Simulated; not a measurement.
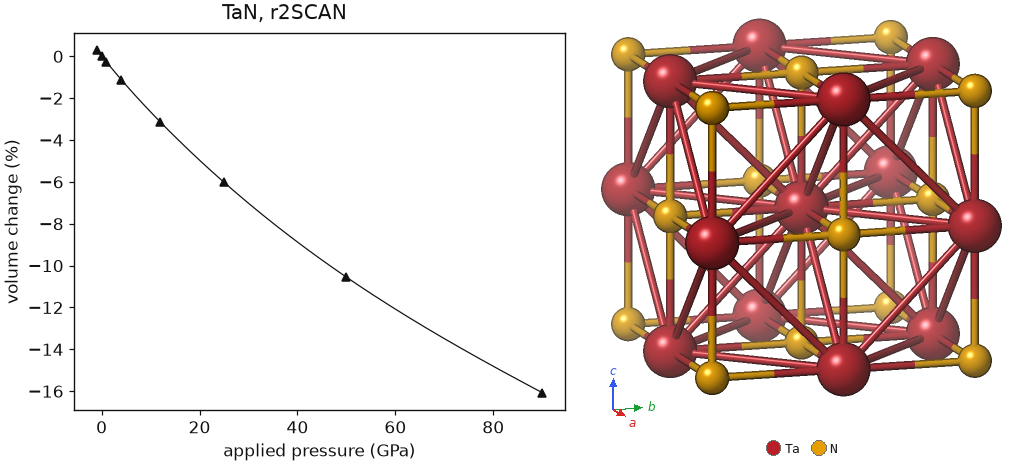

Plotted: volume change against applied pressure for TaN, space group Fm-3m (No. 225). The conventional cell is drawn beside the plot.

The given structure:
```xyz
2
Lattice="0.0000 2.1983 2.1983 2.1983 0.0000 2.1983 2.1983 2.1983 0.0000" Properties=species:S:1:pos:R:3 pbc="T T T"
Ta    2.1983    2.1983    2.1983
N     0.0000    0.0000    0.0000
```

How it was computed, with an electronic-structure code: volume, enthalpy and cell of a crystal along a series of hydrostatic pressures at zero temperature, keeping its symmetry; changes are against the given cell; the k mesh follows the cell and the gap; plane waves with PAW datasets, Γ-centred k mesh; energies extrapolated to zero smearing. Level: r2SCAN, no spin polarisation.

| setting | value |
| --- | --- |
| wave cutoff | 500 eV |
| occupations | Gaussian |
| k mesh at zero pressure | 16×16×16 |
| smearing width at zero pressure | 0.1 eV |

From this curve and the settings, what does the calculation give for the change of a and enthalpy change at the same points?

The change of a falls from 0.10 % at applied pressure −1 GPa to −5.67 % at 90 GPa. The enthalpy change rises from −0.07 eV/atom at applied pressure −1 GPa to 5.42 eV/atom at 90 GPa.

```
applied pressure (GPa)  change of a (%)  enthalpy change (eV/atom)
                    -1             0.10                      -0.07
                     0             0.00                       0.00
                     1            -0.09                       0.07
                     4            -0.37                       0.26
                    12            -1.06                       0.78
                    25            -2.05                       1.60
                    50            -3.65                       3.12
                    90            -5.67                       5.42
```

Note: far from the equilibrium volume.

Cost: 8 timed runs behind this (inputs of 2 atoms) needed 5.1 to 24 s of wall time each (median 9 s), on one thread of AMD EPYC 9R45 (Zen 5) or Arm Neoverse V1. Among them: r2SCAN cell relaxation, 24 s. Launch command: `dft run input.yaml --threads 1 --pin off --max-ram 2560MiB --backend cpu --events-out ev --progress --plain --runs-dir out`. The hosts were shared, so the times are rough. The program was a development build.
